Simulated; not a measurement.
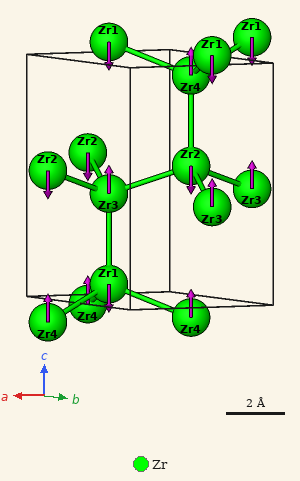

A relaxation of solid Zr (a generated structure, set up in P6_3/mmc). The starting structure is drawn; purple arrows show the displacements (the part carried along by the change of the cell is left out), magnified 3 times.

Style: ball-and-stick. Shown: the cell of the calculation, from a free direction.

Case: Ge → Zr on all its sites, cell and atoms relaxed.

Theory: DFT r2SCAN, scalar-relativistic, plane waves, PAW. Settings: plane-wave cutoff 500 eV; k-point mesh 12 × 12 × 6; occupations gaussian; smearing width 0.1 eV; no spin polarisation; cell and atoms relaxed; force threshold 0.01 eV/Å; at most 60 steps.

**Describe the change and its energy.**

The largest moves relative to the cell, 0.34 Å, are those of Zr1, Zr2, Zr3 and Zr4. Zr3 goes along +c. Cell: a = b 5.168 → 5.213 Å (+0.9 %), c 8.540 → 5.413 Å (−36.6 %). Volume −35.5 %. Some distances before and after: Zr1–Zr3 5.346 → 2.706 Å, Zr1–Zr3 (another image) 3.194 → 2.706 Å, Zr1–Zr4 3.172 → 3.010 Å. New near contacts form, among them: Zr1–Zr3 (5.35 → 2.71 Å), Zr2–Zr4 (5.35 → 2.71 Å). Bond angles that change, for instance: Zr3–Zr1–Zr4 109.8° → 90.0°, Zr4–Zr1–Zr4 109.1° → 120.0°. The space group (tolerance 0.01 Å) goes from P6_3/mmc (No. 194) to P6/mmm (No. 191). Over 11 accepted moves (13 points after the start) the energy falls by 5.939 eV per cell of the calculation. The largest force component goes from 0.15 to 0.00064 eV/Å. The pressure goes from −5.99 to −0.01 GPa. The line search rejected the trial step at point 9 of the run, counted from 0. At 1 point the geometry stayed and the basis and grid were re-selected for the new cell (energy shift of 6.6 meV per cell of the calculation at most each time).

Timing: the r2SCAN cell relaxation behind this (4 atoms in its input) took 17 min on one thread of Arm Neoverse V1, with a peak memory of 1.1 GiB. The command was `dft run input.yaml --threads 1 --pin off --max-ram 2560MiB --backend cpu --events-out ev --progress --plain --runs-dir out`. The host was shared, so the time is rough. The program was a development build.
